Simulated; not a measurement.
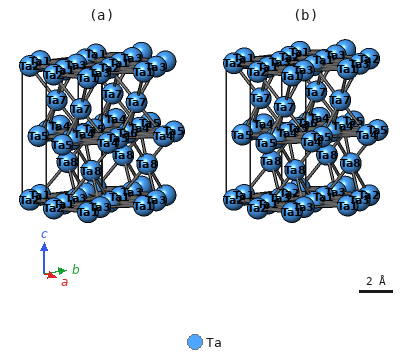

The structure of crystalline Ta (set up in P6_322) before (left) and after (right) a relaxation, at one scale.

A ball-and-stick model of the cell of the calculation, repeated 2 × 2 × 1 with one cell outlined, seen slightly off an axis.

The calculation used DFT PBEsol, scalar-relativistic, plane waves, PAW. Set-up: plane-wave cutoff 420 eV; k-point mesh 12 × 12 × 6; occupations gaussian; smearing width 0.1 eV; no spin polarisation; cell and atoms relaxed; force threshold 0.005 eV/Å; at most 80 steps.

Q: What changed between the two?

A: After 4 accepted moves (6 points after the start) the energy has fallen by 2.3 meV per atom. Largest force component: 0.026 eV/Å at the start, under 0.0001 eV/Å at the end. Pressure: 1.49 GPa at the start and 0.00 GPa at the end. The line search rejected the trial step at point 1 of the run, counted from 0. At 1 point the geometry stayed and the basis and grid were re-selected for the new cell (energy shift of 0.1 meV per atom at most each time). The largest moves relative to the cell, 0.012 Å, are those of Ta1, Ta2, Ta3, Ta4, Ta5 and Ta6. Ta4 goes along −b. Cell: a = b 4.983 → 4.970 Å (−0.3 %), c 8.203 → 8.368 Å (+2.0 %). Volume +1.5 %. Among the contacts that change: Ta1–Ta7 2.659 → 2.685 Å, Ta1–Ta2 2.933 → 2.914 Å, Ta1–Ta2 (another image) 2.769 → 2.782 Å. The space group stays P6_322 (No. 182). The run took 2.1 min on 2 threads of Intel(R) Xeon(R) 6975P-C (Granite Rapids) (shared host), peak memory 0.93 GiB.
